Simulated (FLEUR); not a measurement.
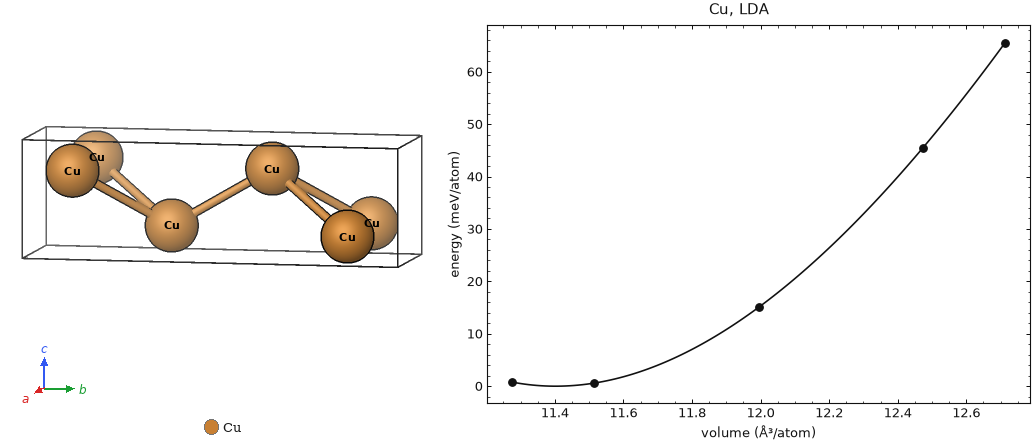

Plotted: energy against volume for Cu, space group Cmcm (No. 63). The conventional cell is drawn beside the plot.

The given structure:
```
Cu
1.0
     1.21846   -3.97638    0.00000
     1.21846    3.97638    0.00000
     0.00000    0.00000    2.47550
Cu
2
Cartesian
  1.2185 -2.9118 1.8566
  1.2185 2.9118 0.6189
```

Computed with FLEUR MaX-R8.1 (later development tree): all-electron LAPW DFT, no spin polarisation; energies at scaled volumes of the given cell, shape and fractions fixed, counted from the fit's minimum, third-order Birch-Murnaghan fit. Level: LDA.

- k mesh: 11×11×11
- occupations: Fermi–Dirac
- smearing width: 0.05 eV
- potentials: all electron
- program settings: basis FLAPW, kmax 4.73 1/bohr

This calculation gives: equilibrium volume 11.40 Å³/atom and bulk modulus 174 GPa.

Now the level changes from LDA to SCAN. Predict the effect.

The equilibrium volume rises from 11.40 to 11.83 Å³/atom (+3.8 %) and the bulk modulus falls from 174 to 154 GPa (−11 %).

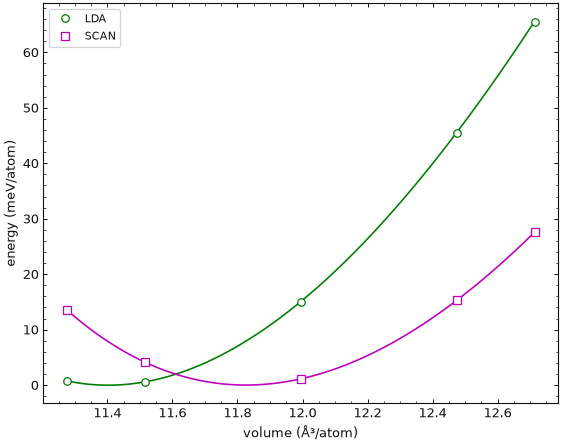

The two results together.

For both, limits of the calculation: the atomic fractions, and in a volume scan the shape, are frozen while scaling, which makes layered, chain and framework solids too stiff.

V0 and the bulk modulus come from third-order Birch–Murnaghan fits.
